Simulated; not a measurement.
SnO (slab)

The calculation's input:

```
crystal:
  lattice:
    - [3.8201636883, 0.0, 0.0]
    - [0.0, 3.8201636883, 0.0]
    - [0.0, 0.0, 22.2260802162]
  atoms:
    - { symbol: Sn, position: [0.75, 0.25, 0.2024648501] }
    - { symbol: O, position: [0.25, 0.25, 0.2556240236] }
    - { symbol: O, position: [0.75, 0.75, 0.2556240236] }
    - { symbol: Sn, position: [0.25, 0.75, 0.3087831971] }
    - { symbol: Sn, position: [0.25, 1.0, 0.479753515] }
    - { symbol: O, position: [0.75, 1.0, 0.5329126885] }
    - { symbol: O, position: [0.25, 0.5, 0.5329126885] }
    - { symbol: Sn, position: [0.75, 0.5, 0.586071862] }
basis:
  ecutwfc: 420
kpoints:
  mp_grid: { grid: [7, 7, 1] }
hamiltonian:
  xc: pbe
  pseudopotentials: { kind: paw, paw: { folder: soft_1 } }
  dispersion: d3bj
scf:
  occupations: { method: gaussian, width: 0.05 }
output:
  forces: true
  eigenvalues: true
  write_density: true
  write_potential: true
  elf: true
  volumetric_format: npy
efield:
  axis: 3
  dipole_correction: true
  ramp_width: 0.04
```

Command:

```sh
dft run input.yaml --threads 2 --pin off --max-ram 6144MiB --backend cpu --events-out ev --progress --plain --runs-dir out
```

A point of a scan over the structure, not its minimum; PAW files of the earlier set (soft_1).

Level of theory: DFT PBE+D3(BJ), scalar-relativistic, plane waves, PAW.

In a PAW calculation such maps are meaningful between the atoms, not at the nuclei.

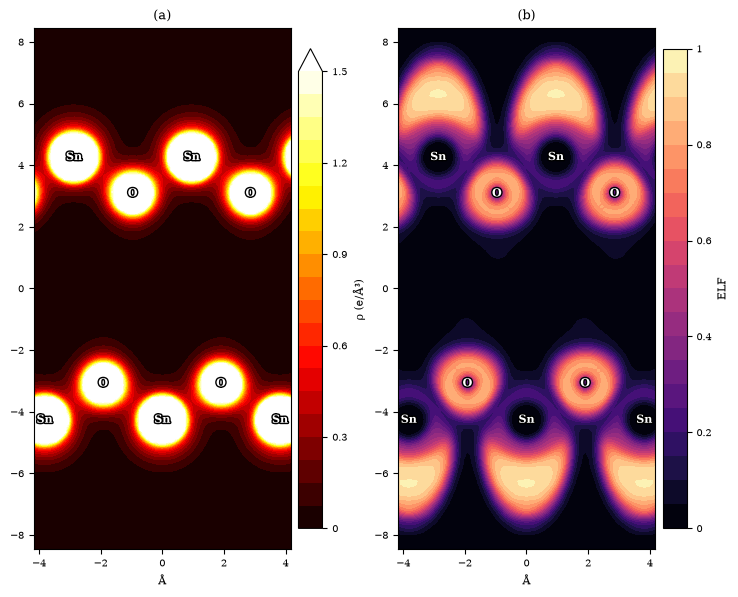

Figure 1. (a) valence electron density; (b) electron localisation function on the (100) plane of the calculation cell, a cut from vacuum to vacuum.

**Read the bonding off the picture.**

The plane passes through Sn and O nuclei. Sn–O (2.25 Å): ρ at the midpoint is about 0.44 e/Å³; the ELF peaks at about 0.85 in the valence shell of O, 0.6 Å from its nucleus, and is about 0.20 at the midpoint; no shared electron pair shows on this line. The density dies away to nearly zero in the vacuum.

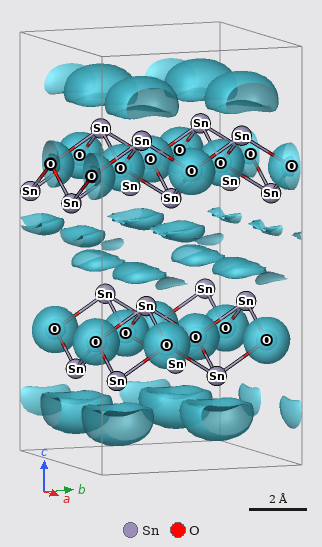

Figure 2. Isosurface of the electron localisation function at 0.7 (cyan), seen slightly off an axis. Core shells and regions of very low density are left out. Sticks mark near contacts.

**Where are the electrons localised?**

At this value the surface marks out four lobes on Sn, pointing away from the bonds (lone pairs) and four regions wrapped around O (the valence shell of each), counted in one cell of 8 atoms. Counts are for one cell; the picture repeats the cell along the surface.

**Metal or insulator at this level of theory?**

It is gapped, with a Kohn–Sham gap of 2.1 eV at the computed k-points, an upper bound to the gap of this method.

The PBE+D3(BJ) single point behind this (8 atoms in its input) took 18 s on 2 threads of Arm Neoverse V2, with a peak memory of 0.57 GiB. The host was shared with other jobs. The program was a development build.
